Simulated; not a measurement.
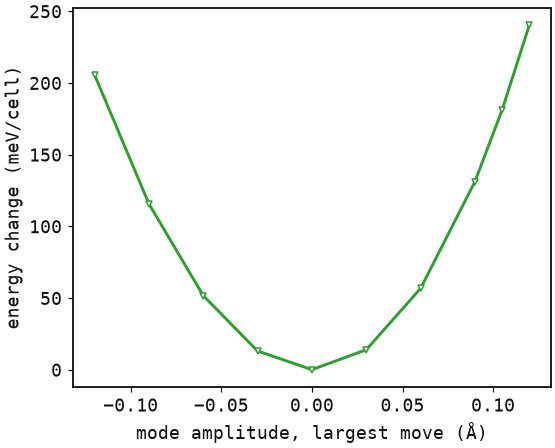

The picture above shows the energy change against mode amplitude for CoSi, space group P2_13 (No. 198).

Structure:
```xyz
8
Lattice="4.4308 0.0000 0.0000 0.0000 4.4308 0.0000 0.0000 0.0000 4.4308" Properties=species:S:1:pos:R:3 pbc="T T T"
Co    0.6426    0.6426    0.6426
Co    1.5729    3.7883    2.8580
Co    2.8580    1.5729    3.7883
Co    3.7883    2.8580    1.5729
Si    3.7359    3.7359    3.7359
Si    2.9104    0.6949    1.5205
Si    1.5205    2.9104    0.6949
Si    0.6949    1.5205    2.9104
```

Displacement pattern for amplitude 1 (x, y, z for each atom, in the order of the cell):
| atom | x | y | z |
| --- | --- | --- | --- |
| Co1 | 0.58 | 0.58 | 0.58 |
| Co2 | −0.58 | −0.58 | 0.58 |
| Co3 | 0.58 | −0.58 | −0.58 |
| Co4 | −0.58 | 0.58 | −0.58 |
| Si5 | 0.05 | 0.05 | 0.05 |
| Si6 | −0.05 | −0.05 | 0.05 |
| Si7 | 0.05 | −0.05 | −0.05 |
| Si8 | −0.05 | 0.05 | −0.05 |

How it was computed, with an electronic-structure code: a normal mode of the cell frozen into a crystal at growing amplitude, by plane-wave density functional theory with PAW datasets, free energies less that of the undisturbed cell, pressure positive in compression; scalar-relativistic. Level: PBE, no spin polarisation.

wave cutoff 420 eV; k mesh 10×10×10; occupations Gaussian; smearing width 0.15 eV; k shift (0, 0, 0) (mesh steps); start relaxed.

From this curve and the settings, what does the calculation give for the force along the mode and pressure at the same points?

The force along the mode falls from 3.45 eV/Å at mode amplitude −0.120 Å to −4.26 eV/Å at 0.120 Å, and changes sign near 0.000 Å. The pressure goes from 3.959 GPa at mode amplitude −0.120 Å to 0.150 GPa at 0.120 Å, not monotonically, with a low of −0.489 GPa at 0.060 Å, and changes sign near −0.001 Å and 0.112 Å.

```
mode amplitude, largest move (Å)  force along the mode (eV/Å)  pressure (GPa)
                          -0.120                         3.45           3.959
                          -0.090                         2.56           2.612
                          -0.060                         1.71           1.496
                          -0.030                         0.86           0.617
                           0.000                        -0.01          -0.014
                           0.030                        -0.93          -0.386
                           0.060                        -1.94          -0.489
                           0.090                        -3.04          -0.314
                           0.105                        -3.63          -0.118
                           0.120                        -4.26           0.150
```

Caveats: no spin polarisation, a magnetic state may lie lower.

Cost: 10 of the runs behind this (PBE single point; inputs of 8 atoms) needed 11 to 19 s of wall time each (median 14 s), on 2 threads of Intel Xeon Platinum 8259CL (Skylake/Cascade Lake) or Intel Xeon at 2.7 GHz. Launch command: `dft run input.yaml --threads 2 --pin off --max-ram 5120MiB --backend cpu --events-out ev --progress --plain --runs-dir out`. The hosts were shared, so the times are rough. The program was a development build.
